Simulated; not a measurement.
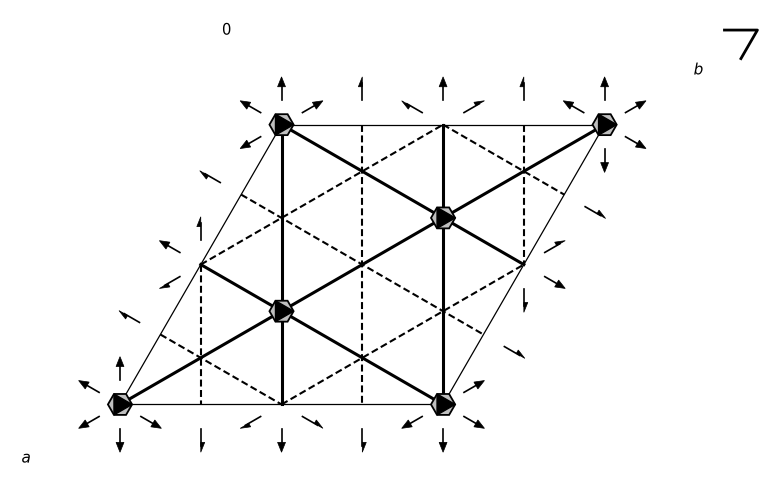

Symmetry elements of a space group, projected down c, computed from the operations of a computed or model structure of composition LiPd.

Graphical symbols as in the International Tables (origin upper left, heights as fractions; handed screw axes are marked by their printed symbols).

### Give the Hermann–Mauguin symbol and number.

P-6m2, No. 187; primitive hexagonal, point group -6m2, 12 general positions a cell.

### List the elements shown.

−6 axes along c at (0, 0), (1/3, 2/3), (2/3, 1/3); mirror planes holding c and [1 2 0] or [2 1 0] or [−1 1 0]; in-plane glide planes holding c and [1 2 0] or [2 1 0] or [−1 1 0]; a mirror plane normal to c at height 0; 2 axes along [1 2 0] at height 0; 2 axes along [2 1 0] at height 0; 2 axes along [−1 1 0] at height 0; 2₁ axes along [1 2 0] at height 0; 2₁ axes along [2 1 0] at height 0; 2₁ axes along [−1 1 0] at height 0. Heights repeat every half period; positions are (a, b) fractions, modulo 1.

Timing: the PBE fixed-volume relaxation behind this (2 atoms in its input) took 23 s of wall time on one thread (processor not recorded). The program was a development build.
